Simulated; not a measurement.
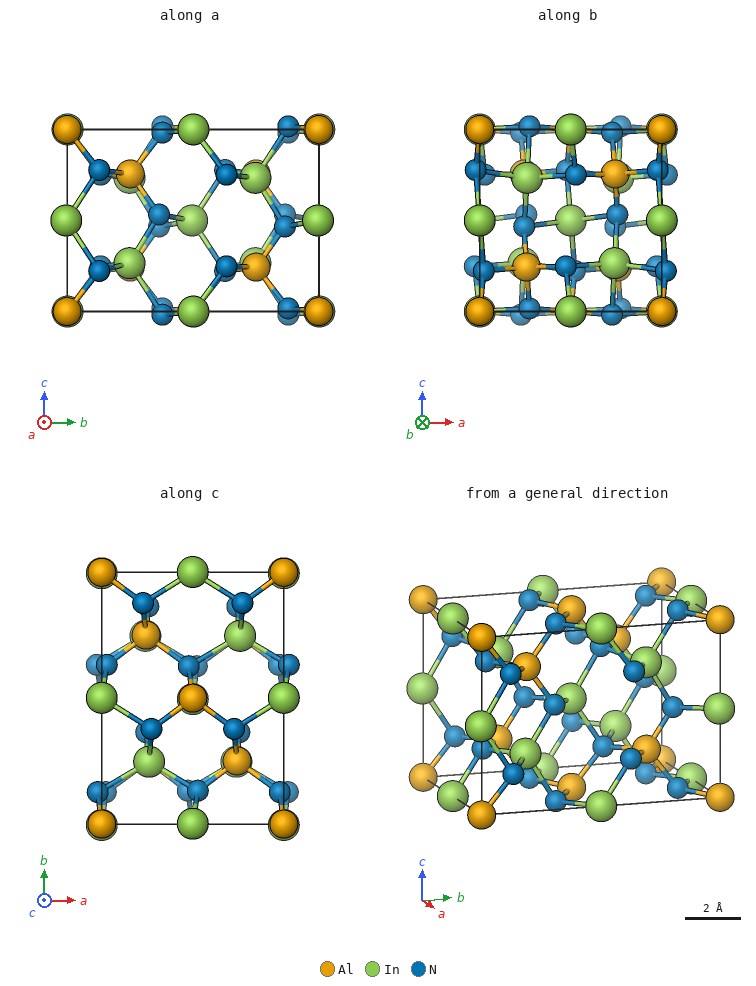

An orthographic ball-and-stick view of the structure, along the a axis, along the b axis, along the c axis and from a general direction. The wireframe shows the conventional unit cell.

Bonds shown: Al–N up to 2.35 Å, In–N up to 2.69 Å (cut-off distances).

The composition is Al₃In₄N₈.

Q: What does the coordination shell of Al look like?

A: Each Al has four N in a distorted tetrahedral arrangement at about 1.8 to 2.0 Å.

Q: What is In bonded to?

A: Four N in a distorted tetrahedral arrangement at about 2.1 to 2.3 Å.

Q: Describe the connectivity.

A: The bonds build a three-dimensional framework.

Provenance: a structure listed in the Materials Project. Later steps of the study changed the cell or its atoms. The program was used for an electronic-structure calculation on it.

Timing: the PBE path search behind this (15 atoms in its input) took 19 min of wall time on 4 threads of Arm Neoverse V2, with a peak memory of 2.6 GiB. The host was shared with other jobs. The program was a development build.
